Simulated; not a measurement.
```
CELL_PARAMETERS angstrom
4.33306 0.00000 0.00000
0.00000 4.33306 0.00000
0.00000 0.00000 2.75189
ATOMIC_POSITIONS crystal
Mo 0.50000 0.50000 0.00000
Mo 0.00000 0.00000 0.00000
N 0.88790 0.38790 0.50000
N 0.11210 0.61210 0.50000
N 0.38790 0.11210 0.50000
N 0.61210 0.88790 0.50000
```

Space group P4/mbm; a cell that goes back to a database of computed crystals (as listed there, or changed since), not necessarily the ambient phase; computed without spin polarisation.

Method: DFT PBE, scalar-relativistic, plane waves, PAW.

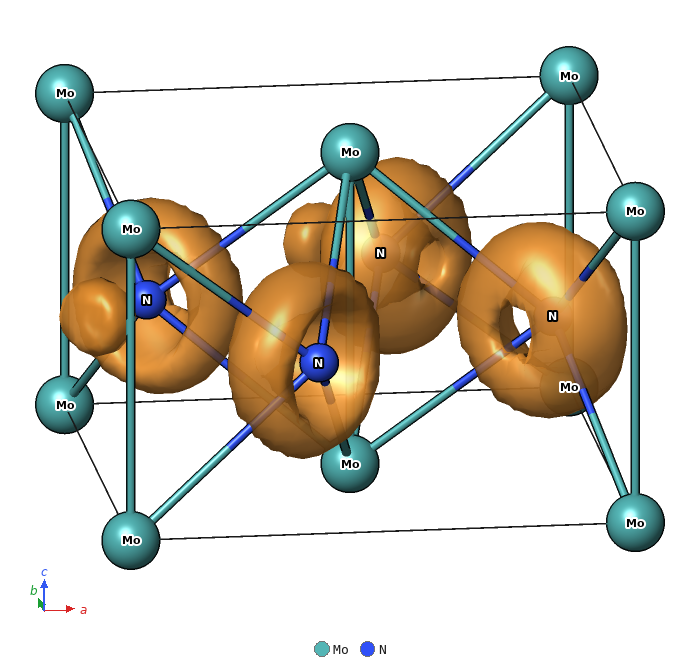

MoN₂. Isosurface of the ELF at 0.75 (orange), seen at an oblique angle. Only the valence region is drawn (cores and ρ < 0.01 e/Å³ removed). Sticks mark near contacts.

Core electrons are frozen (PAW), and the valence fields are smoothed inside the atomic spheres.

**What do the ELF domains correspond to?**

At this value the surface marks out two regions between bonded N–N atoms and four regions wrapped around N (the valence shell of each), counted in one cell of 6 atoms. Regions shared between cells count once. Profiles from the grid: N–N (1.37 Å): the ELF peaks at about 0.90 between the atoms. Mo–N (2.23 Å): the ELF peaks at about 0.85 in the valence shell of N, 0.7 Å from its nucleus, and is about 0.20 at the midpoint.

**Does the calculation give a band gap?**

It has no gap at the Fermi level in this calculation; for some compounds with open d or f shells that is a failure of the functional, or of the magnetic order tried, and not a property.

Run time: the PBE single point behind this (6 atoms in its input) took 4.7 s of wall time on 2 threads of Arm Neoverse V2, with a peak memory of 0.4 GiB. Launch command: `dft run input.yaml --threads 2 --pin off --max-ram 5120MiB --backend cpu --events-out ev --progress --plain --runs-dir out`. The host was shared with other jobs. The program was a development build.
